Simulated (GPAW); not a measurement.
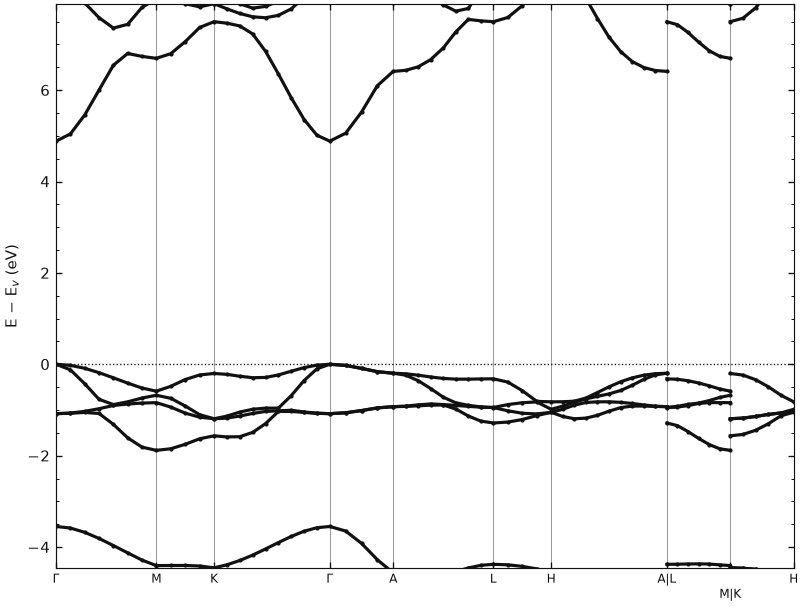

Band structure of CaH2O2, space group P-3m1 (No. 164), 5 atoms in the cell (a = 3.589 Å, c = 4.911 Å (hexagonal axes)). Method: r2SCAN, GPAW PAW data sets (gpaw-data 1.2.1), no spin polarisation, no spin-orbit coupling, 7×7×5 k mesh, 800 eV cutoff, Fermi-Dirac smearing of 0.05 eV (GPAW 26.7.0). Energies are counted from the top of the valence band.

The material is gapped. The gap along this path is 4.88 eV and direct: both edges lie at Γ. Two bands meet at the valence-band top at Γ: it is doubly degenerate (spin aside). The direct gaps are 7.70 eV at K, 4.88 eV at Γ and 6.61 eV at A.

The PAW data sets were made with another functional. LDA, GGA and most meta-GGA functionals understate gaps.

Time and hardware: the r2SCAN band structure behind this (5 atoms in its input) needed 3.4 min of wall time on one thread of Intel Xeon Platinum 8488C (Sapphire Rapids). The host was shared with other jobs, which can slow a run.
